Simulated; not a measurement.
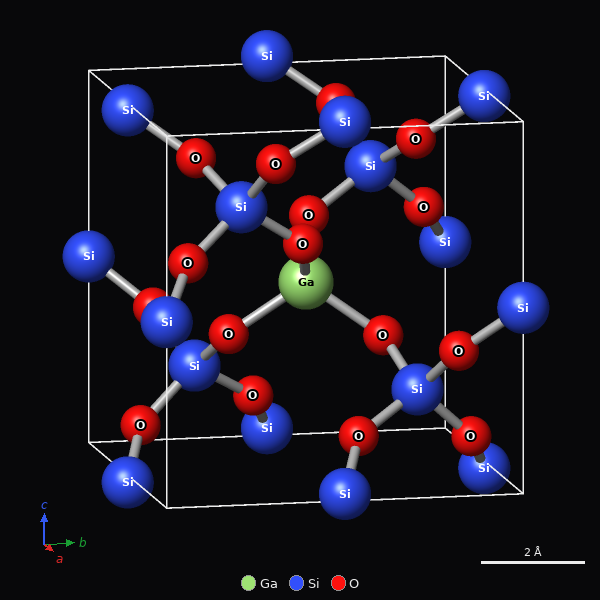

View slightly off an axis, drawn as a ball-and-stick model. The supercell is drawn as a box. The host is SiO2, in a cell of 24 sites, and the cell is neutral.

How does this supercell depart from the perfect host?

Gallium on a silicon site (a substitutional impurity). It is bonded to four O in a tetrahedral arrangement at about 1.8 Å.

Results below were computed with an electronic-structure code, DFT PBE, scalar-relativistic, plane waves, PAW; the settings were plane waves up to 420 eV, the zone sampled with 2×2×2 points, Gaussian smearing of 0.02 eV, collinear spins.

Is there a net spin in the supercell?

Yes, a net moment of 1.0 μB per cell in this solution.

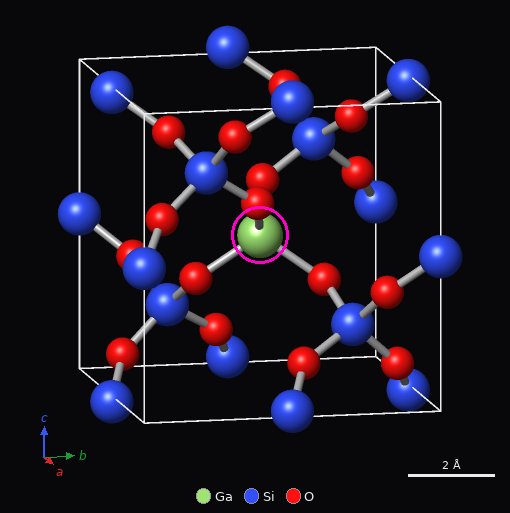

The same cell with a ring at the defect's site.

The atoms were relaxed in the host's cell with the program, DFT PBE, scalar-relativistic, plane waves, PAW.

Run time: the PBE relaxation behind this (24 atoms in its input) took 22 s (wall time) on 8 threads of Arm Neoverse V2, with a peak memory of 0.72 GiB. The machine was shared, so the time is rough. The program was a development build.
